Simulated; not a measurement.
Single-point calculation of ZrO₂

- system: ZrO₂ (Fm-3m, 3 atoms in the cell)
- method: DFT PBE, scalar-relativistic, plane waves, PAW, no spin polarisation

The structure derives from an entry of the Crystallography Open Database. Figures and captions count atoms from 1; the log counts them from 0 in places.

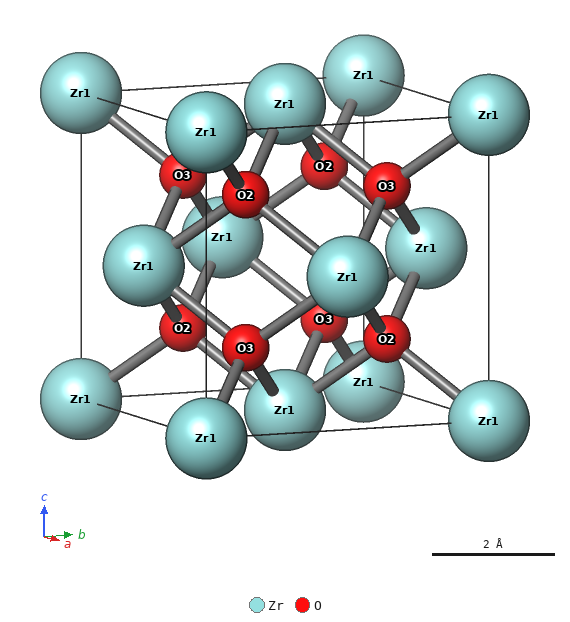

**Figure 1.** The input geometry (ball-and-stick view of the cell 4 times as large as that of the calculation, set on its symmetry axes, seen slightly off an axis; atoms are numbered from 1 in the order of the input). Near neighbours in the crystal (not all of them lie inside the picture): Zr has 8 O at 2.20 Å; O has 4 Zr at 2.20 Å.

## Results in brief

```json
{"quantity": "outcome", "value": "converged"}
{"quantity": "space group (tolerance 0.01 Å)", "value": "Fm-3m (225)"}
{"quantity": "electrons treated", "value": "24"}
{"quantity": "free energy", "value": "−5323.8017 eV"}
{"quantity": "Fermi energy", "value": "14.042 eV"}
{"quantity": "gap on the k-point mesh", "value": "3.39 eV"}
{"quantity": "pressure", "value": "6.76 GPa"}
{"quantity": "largest force (length of the vector)", "value": "under 0.001 eV/Å"}
{"quantity": "hardware", "value": "4 threads of Arm Neoverse V1, 24 GiB of memory available, shared host"}
{"quantity": "peak memory", "value": "0.29 GiB"}
```

The cell is under a pressure of 6.8 GPa at this level, so it is not at its equilibrium volume.

## The input
```yaml
crystal:
  lattice:
    - [0.0, 2.535, 2.535]
    - [2.535, 0.0, 2.535]
    - [2.535, 2.535, 0.0]
  atoms:
    - { symbol: Zr, position: [0.0, 0.0, 0.0] }
    - { symbol: O, position: [0.25, 0.25, 0.25] }
    - { symbol: O, position: [0.75, 0.75, 0.75] }
basis:
  ecutwfc: 420
  ecutrho_ratio: 4
kpoints:
  mp_grid: { grid: [8, 8, 8] }
hamiltonian:
  xc: pbe
scf:
  occupations: { method: gaussian, width: 0.05 }
output:
  forces: true
  stress: true
  eigenvalues: true
```

Launch command:
```bash
dft run input.yaml --threads 4 --pin off --max-ram 10240MiB --backend cpu --events-out ev --progress --plain --runs-dir out
```

## The program's output
```
Engine: dft, aarch64-unknown-linux-gnu
Pseudopotentials: kind: paw
Pseudopotential: Zr, paw, valence charge 12, recommended cutoff 420 eV (normal), Zr.paw
Pseudopotential: O, paw, valence charge 6, recommended cutoff 420 eV (normal), O.paw
Functional definition: PBE
  parameter kappa = 0.804
  parameter beta = 0.06672455060314922
  exchange = pbe_x(kappa = kappa, mu = beta*pi^2/3)
  correlation = pbe_c(beta = beta)
Crystal: 3 atoms, lattice volume = 32.581 Å³
Basis set: ecut = 420 eV, 609 PW (Γ), exchange–correlation on 48×48×48 points (8 copies of the dense FFT grid, shifted against one another)
Bands: 16, of which v1, the nominal top of the filled ones, is band 12 counted from 1 (11 counted from 0)
Symmetry: 48 space group operations
Space group: Fm-3m (ITA 225), of the structure as read, at distance tolerance 3.2e-5 Å
k-points: 29 of 512
Non-local potential: Zr, projectors of the file, l = 0: 3, l = 1: 2, l = 2: 2, l = 3: 2
Non-local potential: O, projectors of the file, l = 0: 2, l = 1: 2, l = 2: 1
PAW form: soft (Blöchl's): semilocal exchange-correlation on the pseudo side does not see the compensation charge
PAW one-centre angular grid: Zr, 590 points (default); XC on 64 Gauss nodes
PAW one-centre angular grid: O, 110 points (default); XC on 64 Gauss nodes
Initial density: superposition of atomic densities (neutral atoms: chi_scale 0, normalization atom), corrected by the library's trained network
Initial wavefunctions: pseudopotential atomic-orbital guess
Functional: x = pbe(κ = 0.804, μ = 0.2195149727645171), c = pbe(β = 0.06672455060314922)
SCF iter   1: F=—  HF=-5323.801815 eV  |F-HF|=—  |Δ(HF+E_count)|=         —  Δρ=2.25e-3  dr2=1.09e-3  ethr=1.77e-3  ⟨swp⟩=5.5  Hψ=2129  notcnv=0
preconditioner: auto → none  [insulator: Δε(μ)=3.425 eV  Ē_g=17.353 eV  σ=0.050 eV  W_gap=1.00  n_scr=14 (ndim 8)  ℏωp=30.5 eV  f_vac=0.023  D(μ)=0.00/eV (n_scr^D=0)  ε∞_Penn≈4.1]
SCF iter   2: F=—  HF=-5323.801805 eV  |F-HF|=—  |Δ(HF+E_count)|=   1.05e-5  Δρ=1.55e-3  dr2=5.97e-4  ethr=4.53e-6  ⟨swp⟩=2.0  Hψ=1067  notcnv=0
SCF iter   3: F=—  HF=-5323.801693 eV  |F-HF|=—  |Δ(HF+E_count)|=   1.12e-4  Δρ=5.99e-4  dr2=1.75e-5  ethr=2.49e-6  ⟨swp⟩=2.0  Hψ=641  notcnv=0
SCF iter   4: F=—  HF=-5323.801645 eV  |F-HF|=—  |Δ(HF+E_count)|=   4.80e-5  Δρ=1.69e-4  dr2=1.62e-6  ethr=7.28e-8  ⟨swp⟩=2.0  Hψ=785  notcnv=0
iter 5 did not close the SCF: its close was put off for the readings that it lacked (scf_convergence_deferred on its scf_iter line)
SCF iter   5: F=-5323.801652 eV  HF=-5323.801652 eV  |F-HF|=2.42e-8  |Δ(HF+E_count)|=   7.49e-6  Δρ=1.46e-5  dr2=2.29e-8  ethr=6.77e-9  ⟨swp⟩=2.0  Hψ=810  notcnv=0
SCF iter   6: F=-5323.801652 eV  HF=-5323.801652 eV  |F-HF|=1.36e-10  |Δ(HF+E_count)|=   3.04e-8  Δρ=2.06e-6  dr2=8.47e-10  ethr=9.54e-11  ⟨swp⟩=2.0  Hψ=1648  notcnv=0
SCF 1 converged in 6 iterations: F = -5323.801652 eV  dr2 = 8.47e-10
  greatest PAW one-centre occupation: 0.995 electrons in one spin orbital (limit 2), on the Zr atom at site 0 (counted from 0), in its partial waves of l = 0
```

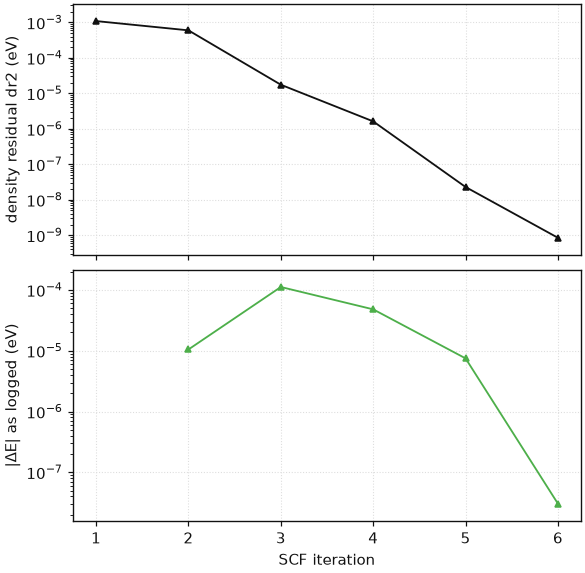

**Figure 2.** Convergence of the self-consistent field: density residual dr2 and size of the energy change against the SCF iteration. The residual falls at every step.

```
SCF converged after 6 iterations
Free energy (F): -5323.801652 eV
Harris-Foulkes:  -5323.801652 eV  (|F-HF|=1.36e-10)
Internal energy: -5323.801652 eV  (E = F + TS)
E sigma→0 (E₀):  -5323.801652 eV
Fermi energy:    14.042067 eV
--- Per-component energies (eV) ---
  E_band       = -56.252150
  E_kinetic    = 689.111636
  E_local      = -1130.942586  (includes V_loc(G=0)·N_el)
  E_nonlocal   = 171.186917
  E_hartree    = 373.963923
  E_xc         = -312.418203
  E_vxc        = -383.464166  (∫ρ·V_xc dr)
  E_paw        = -3268.957102  (= ΣΔE_a)
  E_vpaw       = -150.076210  (= ΣTr[D̂ρ^β])
  E_aug_tail   = 0.005057  (compensation charges beyond the density's cutoff)
  E_ewald      = -1845.751294
  E_smearing   = -0.000000  (= −TS)
  E_closure    = -0.000000  (closes the sum)
  Σ components = -5323.801652   (vs F -5323.801652, Δ=0.00e0)
--- Forces (eV/Å), atoms counted from 1 ---
  atom   1  Zr    -0.00000000    -0.00000000    -0.00000000
  atom   2  O      0.00000000    -0.00000000     0.00000000
  atom   3  O      0.00000000     0.00000000    -0.00000000
  max |Σ_I F_I| component: 1.16e-17 eV/Å
--- Stress (GPa, compression-positive) ---
        6.758822       0.000000      -0.000000
        0.000000       6.758822       0.000000
        0.000000       0.000000       6.758822
  P = ⅓ Tr σ = 6.7588 GPa (67.588 kbar)
--- Band table (eV; the first three rows and the last of 29) ---
  k-point 0: bands = ["-35.6790", "-13.5001", "-13.5001", "-13.5001", "-5.9088", "-3.3045", "7.0461", "7.0461", "7.0461", "11.8101", "11.8101", "11.8101", "15.7383", "15.7383", "19.0149", "21.8531"]
  k-point 1: bands = ["-35.6718", "-13.6186", "-13.5111", "-13.5111", "-5.6839", "-3.4649", "7.1989", "7.1989", "7.4743", "11.4411", "11.5270", "11.5270", "16.0295", "16.0295", "19.4809", "21.3282"]
  k-point 2: bands = ["-35.6541", "-13.8844", "-13.5373", "-13.5373", "-5.2047", "-3.7470", "7.5730", "7.5730", "8.4798", "10.7065", "11.0337", "11.0337", "16.4478", "16.4478", "19.2558", "21.1863"]
  k-point 28: bands = ["-35.6124", "-13.9953", "-13.9953", "-13.6881", "-4.1158", "-4.1158", "7.5576", "7.6443", "9.9492", "9.9492", "10.9535", "12.1406", "16.8435", "16.9884", "18.7376", "18.7376"]
```

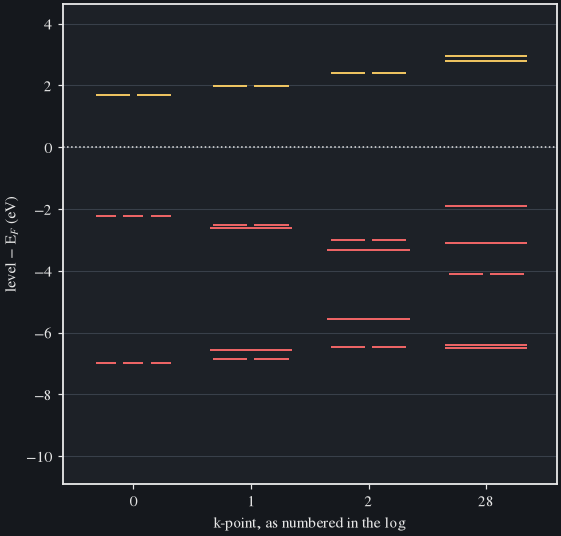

**Figure 3.** Kohn–Sham levels near the Fermi level (dotted) at the few k-points that the log prints; levels within 0.02 eV of each other stand side by side. Among these points the highest filled and lowest empty levels are 3.60 eV apart; the gap on the full mesh, 3.39 eV, has an edge at a point that isn't printed.

The PBE single point behind this (3 atoms in its input) took 0.43 s (wall time) on 4 threads of Arm Neoverse V1. The machine was shared, and the program was a development build.
